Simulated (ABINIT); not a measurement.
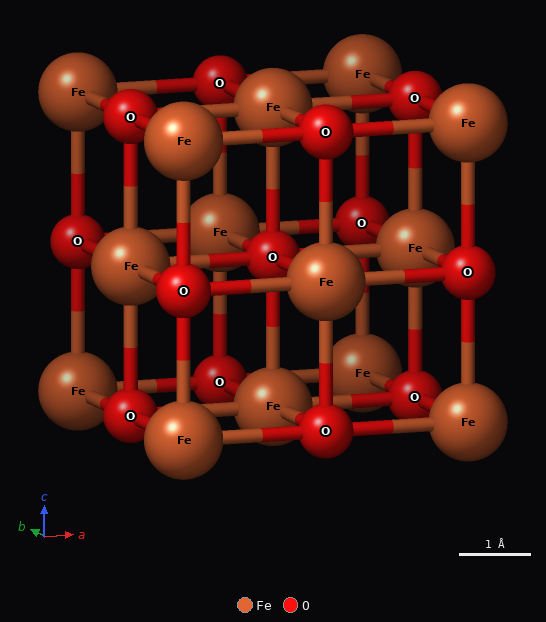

The input geometry (ball-and-stick view of the cell 4 times as large as that of the calculation, set on its symmetry axes, seen slightly off an axis). An atom can appear more than once, as a periodic image. Near neighbours in the periodic cell (some may lie outside the picture): Fe has 6 O at 2.16 Å; O has 6 Fe at 2.16 Å.

# FeO: geometry relaxation (part 1 of 3)

- system: FeO (2 atoms in the cell)
- method: Kohn-Sham DFT of a periodic cell, PBEsol, PseudoDojo NC SR PBEsol v0.4.1 standard, spin-polarised (ABINIT 10.8.3)

The structure derives from an entry of the Crystallography Open Database.

**Log**
```
.Version 10.8.3 of ABINIT
 Symmetries : space group Fm -3 m (#225); Bravais cF (face-center cubic)
================================================================================
 Values of the parameters that define the memory need of the present run
     intxc =       0    ionmov =       2      iscf =       7    lmnmax =       6
     lnmax =       6     mgfft =      40  mpssoang =       3    mqgrid =    3001
     natom =       2  nloc_mem =       1    nspden =       2   nspinor =       1
    nsppol =       2      nsym =      48    n1xccc =    2501    ntypat =       2
    occopt =       3   xclevel =       2
       mpw =        2477          nfft =       64000          nkpt =          29
================================================================================
================================================================================

--------------------------------------------------------------------------------
------------- Echo of variables that govern the present computation ------------
--------------------------------------------------------------------------------
 -outvars: echo values of preprocessed input variables --------
            acell      5.7602554524E+00  5.7602554524E+00  5.7602554524E+00 Bohr
              amu      5.58470000E+01  1.59994000E+01
          chkprim           0
      chksymtnons           0
          dilatmx      1.08000000E+00
             ecut      4.50000000E+01 Hartree
           ecutsm      5.00000000E-01 Hartree
           ionmov           2
              ixc     -116133
         kptrlatt        8    0    0      0    8    0      0    0    8
          kptrlen      4.60820436E+01
            natom           2
            nband          16
            ngfft          40      40      40
             nkpt          29
           nspden           2
           nsppol           2
            nstep          80
             nsym          48
            ntime          50
           ntypat           2
           occopt           3
          optcell           2
           prtden           0
        prtebands           0
           prteig           0
            prtwf           0
            rprim      0.0000000000E+00  7.0710678120E-01  7.0710678120E-01
                       7.0710678120E-01  0.0000000000E+00  7.0710678120E-01
                       7.0710678120E-01  7.0710678120E-01  0.0000000000E+00
          spgroup         225
           spinat      0.0000000000E+00  0.0000000000E+00  3.0000000000E+00
                       0.0000000000E+00  0.0000000000E+00  0.0000000000E+00
           tolmxf      2.00000000E-05
           tolsym      1.00000000E-06
           tolvrs      1.00000000E-12
           tsmear      1.83746611E-03 Hartree
            typat      1  2
           xangst      0.0000000000E+00  0.0000000000E+00  0.0000000000E+00
                       2.1554000000E+00  2.1554000000E+00  2.1554000000E+00
            xcart      0.0000000000E+00  0.0000000000E+00  0.0000000000E+00
                       4.0731156918E+00  4.0731156918E+00  4.0731156918E+00
             xred      0.0000000000E+00  0.0000000000E+00  0.0000000000E+00
                       5.0000000000E-01  5.0000000000E-01  5.0000000000E-01
            znucl       26.00000    8.00000

================================================================================

 chkinp: Checking input parameters for consistency.

================================================================================
== DATASET  1 ==================================================================

--- !DatasetInfo
iteration_state: {dtset: 1, }
dimensions: {natom: 2, nkpt: 29, mband: 16, nsppol: 2, nspinor: 1, nspden: 2, mpw: 2477, }
cutoff_energies: {ecut:  45.0, pawecutdg:  -1.0, }
electrons: {nelect:   2.20000000E+01, charge:   0.00000000E+00, occopt:   3.00000000E+00, tsmear:   1.83746611E-03, }
meta: {optdriver: 0, ionmov: 2, optcell: 2, iscf: 7, paral_kgb: 0, }
...

 Real(R)+Recip(G) space primitive vectors, cartesian coordinates (Bohr,Bohr^-1):
 R(1)=  0.0000000  4.0731157  4.0731157  G(1)= -0.1227561  0.1227561  0.1227561
 R(2)=  4.0731157  0.0000000  4.0731157  G(2)=  0.1227561 -0.1227561  0.1227561
 R(3)=  4.0731157  4.0731157  0.0000000  G(3)=  0.1227561  0.1227561 -0.1227561
 Unit cell volume ucvol=  1.3514819E+02 bohr^3
 Angles (23,13,12)=  6.00000000E+01  6.00000000E+01  6.00000000E+01 degrees

 getcut: wavevector=  0.0000  0.0000  0.0000  ngfft=  40  40  40
         ecut(hartree)=     52.488   => boxcut(ratio)=   2.12923

--- Pseudopotential description ------------------------------------------------
- pspini: atom type   1  psp file is ./Fe.upf
  26.00000  16.00000  180301                  znucl, zion, pspdat
12 -116133 2 -1 1426                          pspcod,pspxc,lmax,lloc,mmax
     nproj     2     2     2

- pspini: atom type   2  psp file is ./O.upf
   8.00000   6.00000  180301                  znucl, zion, pspdat
12 -116133 2 -1 936                           pspcod,pspxc,lmax,lloc,mmax
     nproj     2     2     1

   4.68094601E+02                                ecore*ucvol(ha*bohr**3)
--------------------------------------------------------------------------------

================================================================================

=== [ionmov= 2] Broyden-Fletcher-Goldfarb-Shanno method (forces)
================================================================================

--- Iteration: ( 1/50) Internal Cycle: (1/1)
--------------------------------------------------------------------------------

---SELF-CONSISTENT-FIELD CONVERGENCE--------------------------------------------

--- !BeginCycle
iteration_state: {dtset: 1, itime: 1, icycle: 1, }
solver: {iscf: 7, nstep: 80, nline: 4, wfoptalg: 0, }
tolerances: {tolvrs: 1.00E-12, }
...

     iter   Etot(hartree)      deltaE(h)  residm     vres2   difmagsph maxmagsph
 ETOT  1  -141.46740391024    -1.415E+02 3.358E-01 8.201E+02 3.152E+00 3.152E+00
 ETOT  2  -141.15354277717     3.139E-01 3.575E-01 6.682E+03 8.700E-01 2.282E+00
 ETOT  3  -141.67282273607    -5.193E-01 1.030E-02 2.054E+02 1.225E+00 3.507E+00
 ETOT  4  -141.68405933514    -1.124E-02 3.554E-03 5.959E+01 3.104E-02 3.538E+00
 ETOT  5  -141.68772074023    -3.661E-03 2.092E-04 2.398E+00 2.451E-02 3.544E+00
 ETOT  6  -141.68784486095    -1.241E-04 5.820E-05 5.677E-01 3.847E-03 3.544E+00
 ETOT  7  -141.68788444478    -3.958E-05 6.490E-06 1.201E-03 4.669E-03 3.545E+00
 ETOT  8  -141.68788436549     7.929E-08 4.086E-06 4.912E-03 1.234E-03 3.544E+00
 ETOT  9  -141.68788466667    -3.012E-07 9.354E-07 1.170E-04 1.676E-04 3.544E+00
 ETOT 10  -141.68788467318    -6.508E-09 7.384E-07 1.284E-05 1.474E-05 3.544E+00
 ETOT 11  -141.68788467401    -8.313E-10 1.754E-07 3.807E-08 1.021E-05 3.544E+00
 ETOT 12  -141.68788467401    -1.137E-12 1.443E-07 1.146E-09 3.047E-06 3.544E+00
 ETOT 13  -141.68788467401    -9.095E-13 3.443E-08 3.208E-11 5.663E-07 3.544E+00
 ETOT 14  -141.68788467401    -9.948E-13 2.872E-08 1.710E-12 3.678E-08 3.544E+00
 ETOT 15  -141.68788467402    -8.498E-12 6.852E-09 7.638E-14 6.823E-09 3.544E+00

 At SCF step   15       vres2   =  7.64E-14 < tolvrs=  1.00E-12 =>converged.

 Cartesian components of stress tensor (hartree/bohr^3)
  sigma(1 1)=  3.06818707E-04  sigma(3 2)=  0.00000000E+00
  sigma(2 2)=  3.06818707E-04  sigma(3 1)=  0.00000000E+00
  sigma(3 3)=  3.06818707E-04  sigma(2 1)=  0.00000000E+00

--- !ResultsGS
iteration_state: {dtset: 1, itime: 1, icycle: 1, }
comment   : Summary of ground state results
lattice_vectors:
- [  0.0000000,   4.0731157,   4.0731157, ]
- [  4.0731157,   0.0000000,   4.0731157, ]
- [  4.0731157,   4.0731157,   0.0000000, ]
lattice_lengths: [   5.76026,    5.76026,    5.76026, ]
lattice_angles: [ 60.000,  60.000,  60.000, ] # degrees, (23, 13, 12)
lattice_volume:   1.3514819E+02
convergence: {deltae: -8.498E-12, res2:  7.638E-14, residm:  6.852E-09, diffor: null, }
etotal    :  -1.41687885E+02
entropy   :   0.00000000E+00
fermie    :   3.77744175E-01
cartesian_stress_tensor: # hartree/bohr^3
- [  3.06818707E-04,   0.00000000E+00,   0.00000000E+00, ]
- [  0.00000000E+00,   3.06818707E-04,   0.00000000E+00, ]
- [  0.00000000E+00,   0.00000000E+00,   3.06818707E-04, ]
pressure_GPa:  -9.0269E+00
xred      :
- [  0.0000E+00,   0.0000E+00,   0.0000E+00, Fe]
- [  5.0000E-01,   5.0000E-01,   5.0000E-01,  O]
cartesian_forces: # hartree/bohr
- [ -0.00000000E+00,  -0.00000000E+00,  -0.00000000E+00, ]
- [ -0.00000000E+00,  -0.00000000E+00,  -0.00000000E+00, ]
force_length_stats: {min:   0.00000000E+00, max:   0.00000000E+00, mean:   0.00000000E+00, }
...

 Integrated electronic and magnetization densities in atomic spheres:
 ------------------------------------------------------------------------------------------------------------
 Radius=ratsph(iatom), smearing ratsm=  0.0000. Diff(up-dn)=approximate z local magnetic moment.
    Atom    Radius    up_density   dn_density  Total(up+dn)  Diff(up-dn)
    1 Fe   2.00000     8.709385     5.165060     13.874445     3.544324
    2  O   2.00000     3.258379     2.925127      6.183506     0.333253
 ------------------------------------------------------------------------------------------------------------
  Sum:                11.967764     8.090187     20.057951     3.877577
 Total magnetization (from the atomic spheres):                3.877577
 Total magnetization (exact up - dn):                          4.003477

---OUTPUT-----------------------------------------------------------------------

 Cartesian coordinates (xcart) [bohr]
  0.00000000000000E+00  0.00000000000000E+00  0.00000000000000E+00
  4.07311569180705E+00  4.07311569180705E+00  4.07311569180705E+00
 Reduced coordinates (xred)
  0.00000000000000E+00  0.00000000000000E+00  0.00000000000000E+00
  5.00000000000000E-01  5.00000000000000E-01  5.00000000000000E-01
 Cartesian forces (fcart) [Ha/bohr]; max,rms= 0.00000E+00 0.00000E+00 (free atoms)
 -0.00000000000000E+00 -0.00000000000000E+00 -0.00000000000000E+00
 -0.00000000000000E+00 -0.00000000000000E+00 -0.00000000000000E+00
 Gradient of E wrt nuclear positions in reduced coordinates (gred)
  0.00000000000000E+00  0.00000000000000E+00  0.00000000000000E+00
  0.00000000000000E+00  0.00000000000000E+00  0.00000000000000E+00
 Scale of Primitive Cell (acell) [bohr]
  5.76025545235862E+00  5.76025545235862E+00  5.76025545235862E+00
 Real space primitive translations (rprimd) [bohr]
  0.00000000000000E+00  4.07311569180705E+00  4.07311569180705E+00
  4.07311569180705E+00  0.00000000000000E+00  4.07311569180705E+00
  4.07311569180705E+00  4.07311569180705E+00  0.00000000000000E+00
 Unitary Cell Volume (ucvol) [Bohr^3]=  1.35148189857795E+02
 Angles (23,13,12)= [degrees]
  6.00000000000000E+01  6.00000000000000E+01  6.00000000000000E+01
 Lengths [Bohr]
  5.76025545246821E+00  5.76025545246821E+00  5.76025545246821E+00
 Stress tensor in cartesian coordinates (strten) [Ha/bohr^3]
  3.06818707308382E-04  0.00000000000000E+00  0.00000000000000E+00
  0.00000000000000E+00  3.06818707308386E-04  0.00000000000000E+00
  0.00000000000000E+00  0.00000000000000E+00  3.06818707308382E-04
 Total energy (etotal) [Ha]= -1.41687884674019E+02

--- Iteration: ( 2/50) Internal Cycle: (1/1)
--------------------------------------------------------------------------------

---SELF-CONSISTENT-FIELD CONVERGENCE--------------------------------------------

--- !BeginCycle
iteration_state: {dtset: 1, itime: 2, icycle: 1, }
solver: {iscf: 7, nstep: 80, nline: 4, wfoptalg: 0, }
tolerances: {tolvrs: 1.00E-12, }
...

     iter   Etot(hartree)      deltaE(h)  residm     vres2   difmagsph maxmagsph
 ETOT  1  -141.60355114991    -1.416E+02 3.250E-03 1.216E+03 3.275E+00 3.275E+00
 ETOT  2  -141.43426215458     1.693E-01 6.882E-05 3.600E+03 3.780E-01 3.653E+00
 ETOT  3  -141.68763750374    -2.534E-01 6.319E-03 1.066E+01 1.330E-01 3.520E+00
 ETOT  4  -141.68855257383    -9.151E-04 5.245E-05 2.408E+00 2.070E-02 3.540E+00
 ETOT  5  -141.68871151546    -1.589E-04 5.372E-06 9.723E-02 3.422E-04 3.541E+00
 ETOT  6  -141.68871891138    -7.396E-06 7.526E-07 9.182E-04 1.676E-03 3.542E+00
 ETOT  7  -141.68871906800    -1.566E-07 1.671E-08 7.008E-04 8.711E-04 3.543E+00
 ETOT  8  -141.68871911697    -4.896E-08 5.649E-09 1.267E-05 1.783E-04 3.543E+00
 ETOT  9  -141.68871911809    -1.118E-09 1.464E-10 3.704E-07 4.431E-05 3.543E+00
 ETOT 10  -141.68871911813    -4.786E-11 2.648E-11 1.435E-08 1.347E-05 3.543E+00
 ETOT 11  -141.68871911813     3.752E-12 4.733E-12 1.392E-10 2.781E-06 3.543E+00
 ETOT 12  -141.68871911813     2.643E-12 3.233E-12 1.067E-11 2.782E-07 3.543E+00
 ETOT 13  -141.68871911813    -5.656E-12 5.121E-13 1.878E-12 2.847E-08 3.543E+00
 ETOT 14  -141.68871911813     1.421E-13 4.719E-13 1.619E-15 6.313E-09 3.543E+00

 At SCF step   14       vres2   =  1.62E-15 < tolvrs=  1.00E-12 =>converged.

 Cartesian components of stress tensor (hartree/bohr^3)
  sigma(1 1)=  1.40248708E-04  sigma(3 2)=  0.00000000E+00
  sigma(2 2)=  1.40248708E-04  sigma(3 1)=  0.00000000E+00
  sigma(3 3)=  1.40248708E-04  sigma(2 1)=  0.00000000E+00
```

Command: `abinit run.abi > log 2>&1`.
